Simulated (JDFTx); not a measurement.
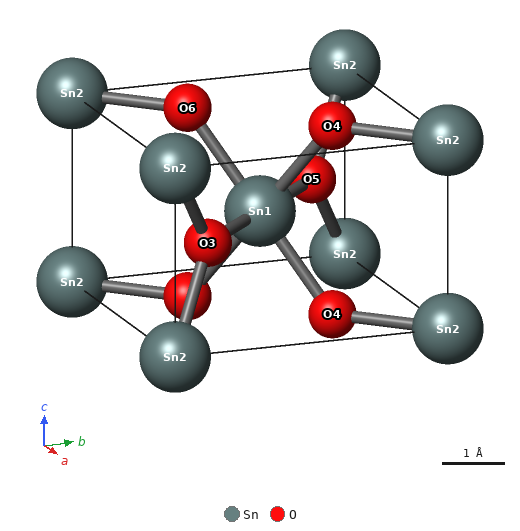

Fig. 1: The structure (ball-and-stick view of the cell of the calculation, seen slightly off an axis; atoms are numbered from 1 in the order of the input). An atom can appear more than once, as a periodic image. Near neighbours in the periodic cell (some may lie outside the picture): Sn has 6 O at 2.05 to 2.06 Å; O has 3 Sn at 2.05 to 2.06 Å.

# Run report: SnO2, band-structure run

System: SnO2 (P4₂/mnm, 6 atoms in the cell).
Method: Kohn-Sham DFT of a periodic cell, LDA, PseudoDojo-SR-LDA-0.4.1-standard, no spin polarisation (JDFTx 1.7.0 (patched build)).

The structure derives from an entry of the Crystallography Open Database.

What the program printed:
```
*************** JDFTx 1.7.0 (patched build) ***************

Input parsed successfully to the following command list (including defaults):
[... the input with its defaults ...]

---------- Initializing the Grid ----------
R =
[      8.95352            0            0  ]
[            0      8.95352            0  ]
[            0            0      6.02161  ]
unit cell volume = 482.726
G =
[   0.701756          0          0  ]
[          0   0.701756          0  ]
[          0          0    1.04344  ]
Minimum fftbox size, Smin = [  76  76  52  ]
Chosen fftbox size, S = [  80  80  54  ]

---------- Initializing tighter grid for wavefunction operations ----------
R =
[      8.95352            0            0  ]
[            0      8.95352            0  ]
[            0            0      6.02161  ]
unit cell volume = 482.726
G =
[   0.701756          0          0  ]
[          0   0.701756          0  ]
[          0          0    1.04344  ]
Minimum fftbox size, Smin = [  56  56  36  ]
Chosen fftbox size, S = [  56  56  36  ]

---------- Exchange Correlation functional ----------
Initalized Slater LDA exchange.
Initalized Perdew-Wang LDA correlation.

---------- Setting up pseudopotentials ----------
Width of ionic core gaussian charges (only for fluid interactions / plotting) set to 0

Reading pseudopotential file 'pseudo/Sn.upf':
  'Sn' pseudopotential, 'SLA  PW   NOGX NOGC' functional
  Generated using ONCVPSP code by D. R. Hamann
  14 valence electrons, 3 orbitals, 6 projectors, 1001 radial grid points, with lMax = 2
    4D    l: 2   occupation: 10.0   eigenvalue: -0.951956
    5S    l: 0   occupation:  2.0   eigenvalue: -0.397282
    5P    l: 1   occupation:  2.0   eigenvalue: -0.142135
  Core radius for overlap checks: 2.33 bohrs.

Reading pseudopotential file 'pseudo/O.upf':
  'O' pseudopotential, 'SLA  PW   NOGX NOGC' functional
  Generated using ONCVPSP code by D. R. Hamann
  6 valence electrons, 2 orbitals, 5 projectors, 926 radial grid points, with lMax = 2
    2S    l: 0   occupation:  2.0   eigenvalue: -0.872925
    2P    l: 1   occupation:  4.0   eigenvalue: -0.338004
  Core radius for overlap checks: 1.39 bohrs.

Initialized 2 species with 6 total atoms.

Folded 50 k-points by 1x1x1 to 50 k-points.

---------- Setting up k-points, bands, fillings ----------
No reducable k-points.
Computing the number of bands and number of electrons
Calculating initial fillings.
nElectrons:  52.000000   nBands: 34   nStates: 50

----- Setting up reduced wavefunction bases (one per k-point) -----
average nbasis = 6279.000 , ideal nbasis = 6275.792

---------- Setting up ewald sum ----------
Optimum gaussian width for ewald sums = 2.321588 bohr.
Real space sum over 891 unit cells with max indices [  4  4  5  ]
Reciprocal space sum over 2475 terms with max indices [  7  7  5  ]

---------- Allocating electronic variables ----------
Reading n from file 'run.n' ... done
Initializing wave functions:  linear combination of atomic orbitals

----------- Band structure minimization -------------
Minimization will be done independently for each quantum number.

---- Minimization of quantum number:     0  [ +0.0000000 +0.0000000 +0.0000000 ]  0.040000000 ----
BandDavidson: Iter:   0  Eband: +0.145471052659911
BandDavidson: Iter:   1  Eband: +0.133384012793213  dEband: -1.208704e-02
BandDavidson: Iter:   2  Eband: +0.128022021204312  dEband: -5.361992e-03
BandDavidson: Iter:   3  Eband: +0.125985933041308  dEband: -2.036088e-03
[... 703 lines of inner loops ...]
BandDavidson: Iter:   7  Eband: +0.124725840484213  dEband: -1.689120e-06
BandDavidson: Iter:   8  Eband: +0.124725221593816  dEband: -6.188904e-07
BandDavidson: Converged (dEband<1.000000e-06)
	FillingsUpdate:  mu: +0.367291033  nElectrons: 52.000000

Dumping 'bands.eigStats' ...
	eMin: -0.426880 at state 0 ( [ +0.000000 +0.000000 +0.000000 ] spin 0 )
	HOMO: +0.346410 at state 13 ( [ +0.000000 +0.000000 +0.000000 ] spin 0 )
	mu  : +0.367291
	LUMO: +0.387674 at state 0 ( [ +0.000000 +0.000000 +0.000000 ] spin 0 )
	eMax: +0.796217 at state 7 ( [ +0.500000 +0.500000 +0.000000 ] spin 0 )
	HOMO-LUMO gap: +0.041264
	Optical gap  : +0.041264 at state 13 ( [ +0.000000 +0.000000 +0.000000 ] spin 0 )
Done!
```

This output came from the following input.

The input:
```
lattice Tetragonal 8.9535223785 6.0216122961
coords-type Lattice
ion Sn     0.5000000000     0.5000000000     0.5000000000 1
ion Sn     0.0000000000     0.0000000000     0.0000000000 1
ion O      0.8071000000     0.1929000000     0.5000000000 1
ion O      0.6929000000     0.6929000000     0.0000000000 1
ion O      0.1929000000     0.8071000000     0.5000000000 1
ion O      0.3071000000     0.3071000000     0.0000000000 1

ion-species pseudo/Sn.upf
ion-species pseudo/O.upf
elec-cutoff 42 336
elec-ex-corr lda-PW
elec-smearing Fermi 0.0018374661
elec-n-bands 34
electronic-minimize nIterations 30 energyDiffThreshold 1e-06
davidson-band-ratio 1.3
forces-output-coords Cartesian
include path.kpoints
symmetries none
fix-electron-density run.$VAR

dump-name bands.$VAR
dump End Ecomponents EigStats BandEigs Kpoints Forces
```

File path.kpoints:
```
kpoint +0.0000000000 +0.0000000000 +0.0000000000 0.020000000000
kpoint +0.0000000000 +0.1666666667 +0.0000000000 0.020000000000
kpoint +0.0000000000 +0.3333333333 +0.0000000000 0.020000000000
kpoint +0.0000000000 +0.5000000000 +0.0000000000 0.020000000000
kpoint +0.1250000000 +0.5000000000 +0.0000000000 0.020000000000
kpoint +0.2500000000 +0.5000000000 +0.0000000000 0.020000000000
kpoint +0.3750000000 +0.5000000000 +0.0000000000 0.020000000000
kpoint +0.5000000000 +0.5000000000 +0.0000000000 0.020000000000
kpoint +0.4166666667 +0.4166666667 +0.0000000000 0.020000000000
kpoint +0.3333333333 +0.3333333333 +0.0000000000 0.020000000000
kpoint +0.2500000000 +0.2500000000 +0.0000000000 0.020000000000
kpoint +0.1666666667 +0.1666666667 +0.0000000000 0.020000000000
kpoint +0.0833333333 +0.0833333333 +0.0000000000 0.020000000000
kpoint +0.0000000000 +0.0000000000 +0.0000000000 0.020000000000
kpoint +0.0000000000 +0.0000000000 +0.0833333333 0.020000000000
kpoint +0.0000000000 +0.0000000000 +0.1666666667 0.020000000000
kpoint +0.0000000000 +0.0000000000 +0.2500000000 0.020000000000
kpoint +0.0000000000 +0.0000000000 +0.3333333333 0.020000000000
kpoint +0.0000000000 +0.0000000000 +0.4166666667 0.020000000000
kpoint +0.0000000000 +0.0000000000 +0.5000000000 0.020000000000
kpoint +0.0000000000 +0.1250000000 +0.5000000000 0.020000000000
kpoint +0.0000000000 +0.2500000000 +0.5000000000 0.020000000000
kpoint +0.0000000000 +0.3750000000 +0.5000000000 0.020000000000
kpoint +0.0000000000 +0.5000000000 +0.5000000000 0.020000000000
kpoint +0.1250000000 +0.5000000000 +0.5000000000 0.020000000000
kpoint +0.2500000000 +0.5000000000 +0.5000000000 0.020000000000
kpoint +0.3750000000 +0.5000000000 +0.5000000000 0.020000000000
kpoint +0.5000000000 +0.5000000000 +0.5000000000 0.020000000000
kpoint +0.4166666667 +0.4166666667 +0.5000000000 0.020000000000
kpoint +0.3333333333 +0.3333333333 +0.5000000000 0.020000000000
kpoint +0.2500000000 +0.2500000000 +0.5000000000 0.020000000000
kpoint +0.1666666667 +0.1666666667 +0.5000000000 0.020000000000
kpoint +0.0833333333 +0.0833333333 +0.5000000000 0.020000000000
kpoint +0.0000000000 +0.0000000000 +0.5000000000 0.020000000000
kpoint +0.0000000000 +0.5000000000 +0.0000000000 0.020000000000
kpoint +0.0000000000 +0.5000000000 +0.0714285714 0.020000000000
kpoint +0.0000000000 +0.5000000000 +0.1428571429 0.020000000000
kpoint +0.0000000000 +0.5000000000 +0.2142857143 0.020000000000
kpoint +0.0000000000 +0.5000000000 +0.2857142857 0.020000000000
kpoint +0.0000000000 +0.5000000000 +0.3571428571 0.020000000000
kpoint +0.0000000000 +0.5000000000 +0.4285714286 0.020000000000
kpoint +0.0000000000 +0.5000000000 +0.5000000000 0.020000000000
kpoint +0.5000000000 +0.5000000000 +0.0000000000 0.020000000000
kpoint +0.5000000000 +0.5000000000 +0.0714285714 0.020000000000
kpoint +0.5000000000 +0.5000000000 +0.1428571429 0.020000000000
kpoint +0.5000000000 +0.5000000000 +0.2142857143 0.020000000000
kpoint +0.5000000000 +0.5000000000 +0.2857142857 0.020000000000
kpoint +0.5000000000 +0.5000000000 +0.3571428571 0.020000000000
kpoint +0.5000000000 +0.5000000000 +0.4285714286 0.020000000000
kpoint +0.5000000000 +0.5000000000 +0.5000000000 0.020000000000
```

Launched with:
```bash
jdftx -c 1 -i bands.in -o bands.out
```

Key numbers:

```json
{"quantity": "outcome", "value": "converged"}
{"quantity": "space group (tolerance 0.01 Å)", "value": "P4₂/mnm (136)"}
{"quantity": "electrons treated", "value": "52"}
{"quantity": "gap on the band path", "value": "1.12 eV"}
{"quantity": "hardware", "value": "1 thread of AMD EPYC (Zen 5), 32 GiB of memory available, shared host"}
{"quantity": "wall time", "value": "44 s"}
{"quantity": "peak memory", "value": "0.26 GiB"}
```

Remarks:

Points of doubt noted for this run: coarse mesh. The k-point mesh may be coarse for a cell of this size, so the results may not be converged.
